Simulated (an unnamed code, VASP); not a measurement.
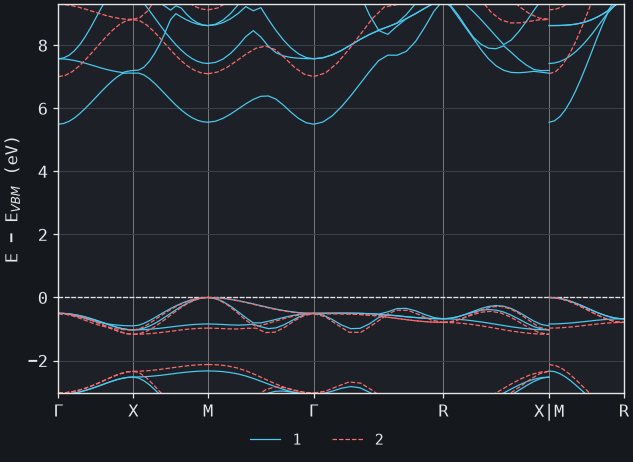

Band structures of cubic antiperovskite-type Li3OCl, space group Pm-3m, 5 atoms in the cell (cubic a = 3.908 Å), by two methods on the same cell. Each is counted from its own valence-band top.

### Which curve is which? The methods: PBE0 (VASP), r2SCAN (unnamed code).

1 is r2SCAN (unnamed code); 2 is PBE0 (VASP). r2SCAN (unnamed code) gives a gap of 5.50 eV along the path and PBE0 (VASP) gives a gap of 7.00 eV along the path.

Settings. r2SCAN (unnamed code): unnamed-code PAW, no spin polarisation, no spin-orbit coupling, 7×7×7 k mesh, 500 eV cutoff, Fermi-Dirac smearing of 0.05 eV (unnamed code). PBE0 (VASP): VASP PAW PBE potentials, release 64 (Cl, O, Li_sv), no spin polarisation, no spin-orbit coupling, 4×4×4 k mesh, 520 eV cutoff, Gaussian smearing of 0.02 eV (VASP 6.6.1).

The two runs differ in program as well. The PAW data sets were made with another functional. The cell comes from a database of computed structures, and whether it is the stable form of this composition wasn't checked. LDA, GGA and most meta-GGA functionals understate gaps. PBE0 (VASP): the k mesh is thin for exact exchange.

Time and hardware:

|  | VASP | unnamed code |
| --- | --- | --- |
| wall time | not given | 7 s |
| run on | 4 cores (one MPI rank each) | 1 thread |
| processor | Intel Xeon Platinum 8488C (Sapphire Rapids) | Intel Xeon at 2.3 GHz |
| launch command | `mpirun -np 4 vasp_std > vasp.out` | `dft run input.yaml --threads 1 --pin off --max-ram 3584MiB --backend cpu --events-out ev --progress --plain --runs-dir out` |

Each run was timed once on a shared host, so it is rough. A run may also have computed things that aren't shown. The unnamed code was a development build.
